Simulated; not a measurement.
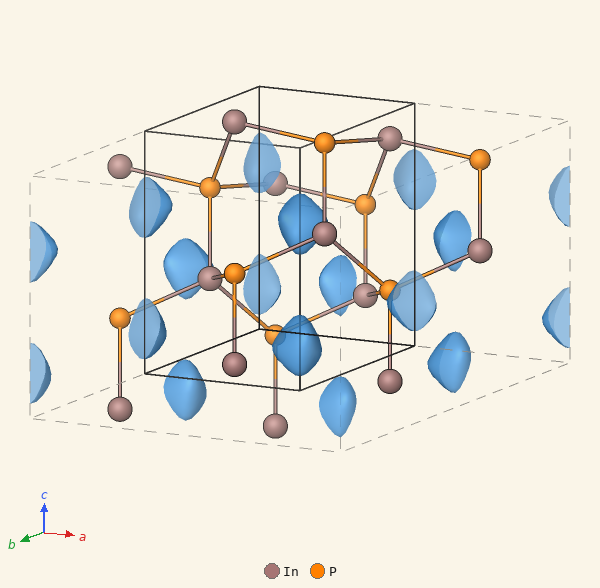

Crystal voids of InP in space group P6_3mc: the blue surface encloses the regions where the procrystal electron density, the sum of the densities of spherically averaged neutral Hartree-Fock atoms, is below 0.005 e/bohr³ (2×2×1 cells, view from a free direction). No self-consistent density enters. Pale faces close the region where the drawn box cuts it. From Rb on the atoms have core potentials, so only their outer electrons count. The usual level for crystal voids is 0.002 e/bohr³; this crystal has almost no region below it, so a higher level is used, which marks the interstitial space of lowest density.

Source of the atomic positions: the end point of a relaxation with DFT, PBE, plane waves, PAW.

```
In P
1.0
     4.20828    0.00000    0.00000
    -2.10414    3.64447    0.00000
     0.00000    0.00000    6.89916
In P
2 2
Direct
  0.66667 0.33333 0.50007
  0.33333 0.66667 0.00007
  0.66667 0.33333 0.87493
  0.33333 0.66667 0.37493
```

**What share of the cell is void by this measure?**

The voids take about 2.5 % of the cell (2.6 Å³ of 105.8 Å³) and are bounded by about 12 Å² of surface per cell.

**What shape does the empty space take in three dimensions?**

They are isolated pockets that do not connect across cells.

**How low does the density fall, and where?**

To about 0.0039 e/bohr³ near 0.00, 0.00, 0.19 (fractional), 2.7 Å from the nearest nucleus.

**At what density do the voids first join through the crystal?**

At about 0.0059 e/bohr³, as one-dimensional channels along [001].

Run time: the PBE relaxation behind this (4 atoms in its input) took 6.6 s (wall time) on 2 threads of Arm Neoverse V2, with a peak memory of 0.35 GiB. Launch command: `dft run input.yaml --threads 2 --pin off --max-ram 2211MiB --backend cpu --events-out ev --progress --plain --runs-dir out`. The host was shared, and the program was a development build.
